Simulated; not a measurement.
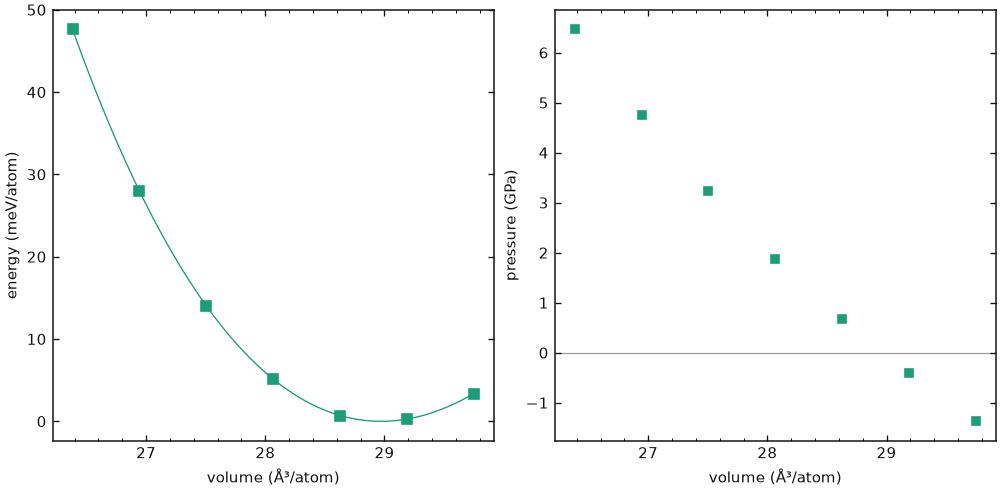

Computed with an electronic-structure code: plane-wave DFT, no spin polarisation; energies at scaled volumes of the given cell, shape and fractions fixed, counted from the fit's minimum, third-order Birch-Murnaghan fit. Level: HISS.

```
       setting        value
        k mesh        4×4×4
   occupations  Fermi–Dirac
smearing width      0.05 eV
    potentials   built-in PAW
   wave cutoff       420 eV
density cutoff      1680 eV
```

Cell as given: a = 4.298 Å, b = 4.298 Å, c = 4.298 Å, α = 60.00°, β = 60.00°, γ = 60.00°; 2 atoms.

Figure. Energy and pressure against volume for HgSe, space group F-43m (No. 216).

A third-order Birch–Murnaghan fit gives V0 = 28.97 Å³/atom, B0 = 54.5 GPa and B′ = 5.1. The energy is 47.65 meV/atom at volume 26.38 Å³/atom and 3.38 meV/atom at 29.75 Å³/atom; the lowest computed point is at volume 29.19 Å³/atom (0.28 meV/atom), and no other minimum shows. The pressure falls from 6.47 GPa at volume 26.38 Å³/atom to −1.37 GPa at 29.75 Å³/atom, and changes sign near 28.98 Å³/atom.

Caveats: coarse k mesh; spin-orbit coupling left out, heavy elements.

The HISS equation of state behind this (2 atoms in its input) took 2.1 min of wall time on 2 threads of Intel Xeon Platinum 8375C (Ice Lake). The host was shared with other jobs. The program was a development build.
